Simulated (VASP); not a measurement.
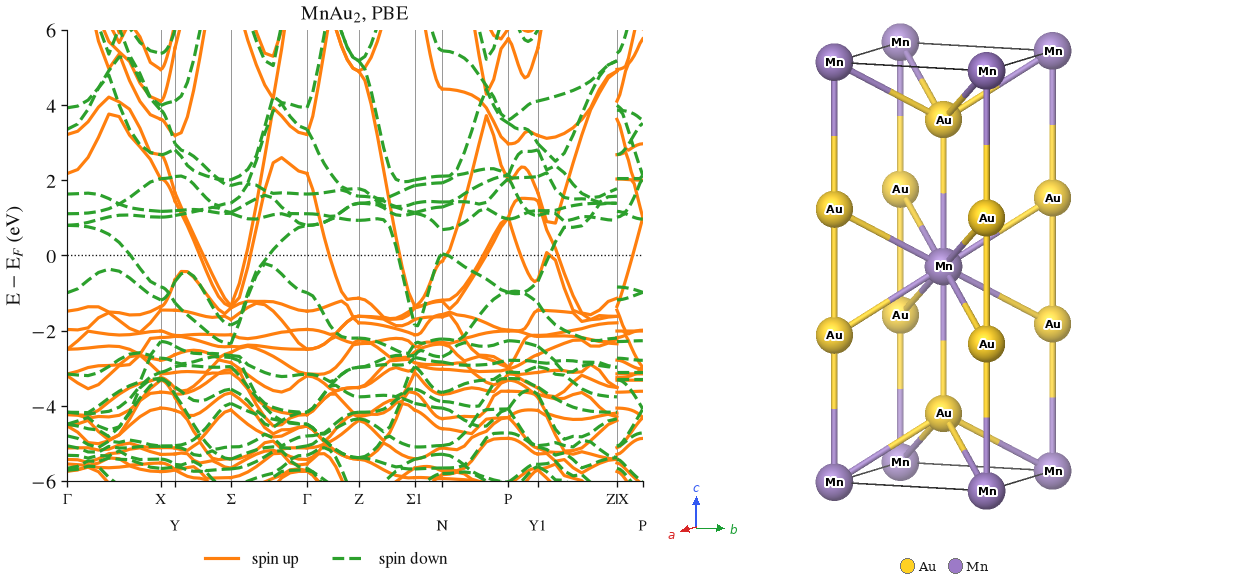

Band structure, beside the structure. Energies are counted from the Fermi level.

The VASP input:

POSCAR:
```
MnAu2
1.0
   -1.6815000000      1.6815000000      4.2960000000
    1.6815000000     -1.6815000000      4.2960000000
    1.6815000000      1.6815000000     -4.2960000000
Au Mn
2 1
Direct
    0.6500000000      0.6500000000      0.0000000000
    0.3500000000      0.3500000000      0.0000000000
    0.0000000000      0.0000000000      0.0000000000
```

INCAR.step1:
```
SYSTEM = MnAu2
PREC = Accurate
ENCUT = 520
EDIFF = 1E-7
ISMEAR = -1
SIGMA = 0.05
LREAL = .FALSE.
LASPH = .TRUE.
NELM = 150
ALGO = Fast
ISIF = 2
LWAVE = .FALSE.
LCHARG = .TRUE.
ISPIN = 2
MAGMOM = 0 0 4
LORBIT = 11
LMAXMIX = 4
GGA = PE
NBANDS = 28
```

KPOINTS.step1:
```
Automatic mesh
0
G
  8 8 8
  0 0 0
```

INCAR.step2:
```
SYSTEM = MnAu2
PREC = Accurate
ENCUT = 520
EDIFF = 1E-7
ISMEAR = 0
SIGMA = 0.05
LREAL = .FALSE.
LASPH = .TRUE.
NELM = 150
ALGO = Fast
ISIF = 2
LWAVE = .FALSE.
LCHARG = .FALSE.
ISPIN = 2
MAGMOM = 0 0 4
LORBIT = 11
LMAXMIX = 4
GGA = PE
NBANDS = 28
ICHARG = 11
```

KPOINTS.step2:
```
path GXYSGZS1NPY1Z,XP
10
line-mode
reciprocal
 0.0000000000  0.0000000000  0.0000000000  G
-0.5000000000  0.5000000000  0.0000000000  X

-0.5000000000  0.5000000000  0.0000000000  X
-0.5000000000  0.5000000000 -0.0766011346  Y

-0.5000000000  0.5000000000 -0.0766011346  Y
-0.2883005673  0.2883005673 -0.2883005673  S

-0.2883005673  0.2883005673 -0.2883005673  S
 0.0000000000  0.0000000000  0.0000000000  G

 0.0000000000  0.0000000000  0.0000000000  G
 0.5000000000  0.5000000000 -0.5000000000  Z

 0.5000000000  0.5000000000 -0.5000000000  Z
 0.2883005673  0.7116994327 -0.7116994327  S1

 0.2883005673  0.7116994327 -0.7116994327  S1
 0.0000000000  0.5000000000 -0.5000000000  N

 0.0000000000  0.5000000000 -0.5000000000  N
-0.2500000000  0.7500000000 -0.2500000000  P

-0.2500000000  0.7500000000 -0.2500000000  P
 0.0766011346  0.9233988654 -0.5000000000  Y1

 0.0766011346  0.9233988654 -0.5000000000  Y1
 0.5000000000  0.5000000000 -0.5000000000  Z

-0.5000000000  0.5000000000  0.0000000000  X
-0.2500000000  0.7500000000 -0.2500000000  P
```

System: MnAu2, space group I4/mmm (No. 139), 3 atoms in the primitive cell.

Level of theory: PBE, VASP PAW PBE potentials, release 64 (Au, Mn_pv), collinear spin, ferromagnetic start, no spin-orbit coupling, 8×8×8 k mesh, 520 eV cutoff, Fermi-Dirac smearing of 0.05 eV; code VASP 6.6.1.

**Metal, semiconductor or insulator?**

A metal: bands cross the Fermi level along this path.

**Which levels at Σ1 lie nearest to the Fermi level?**

At Σ1 the nearest levels lie 1.34 eV below and 1.12 eV above the Fermi level.

The run ends ferromagnetic, with 4.00 μB a cell. Spin-orbit coupling is left out, which matters for Au. The magnetic state is the one that this start led to; another may lie lower. The k mesh is thin for a metal, so its Fermi level is uncertain by some hundredths of an eV. Bands are joined in order of energy, so crossings between the computed points show as kinks or gaps. In reduced coordinates of the cell that was run, X is (−0.5, 0.5, 0), Y is (−0.5, 0.5, −0.077), Σ is (−0.288, 0.288, −0.288), Z is (0.5, 0.5, −0.5), Σ1 is (0.288, 0.712, −0.712), N is (0, 0.5, −0.5), P is (−0.25, 0.75, −0.25) and Y1 is (0.077, 0.923, −0.5).

Cost: the PBE band structure behind this (3 atoms in its input) took 11 min on one MPI rank of Intel Xeon Platinum 8488C (Sapphire Rapids). Launch command: `mpirun -np 1 vasp_std > vasp.out`. The host was shared with other jobs.
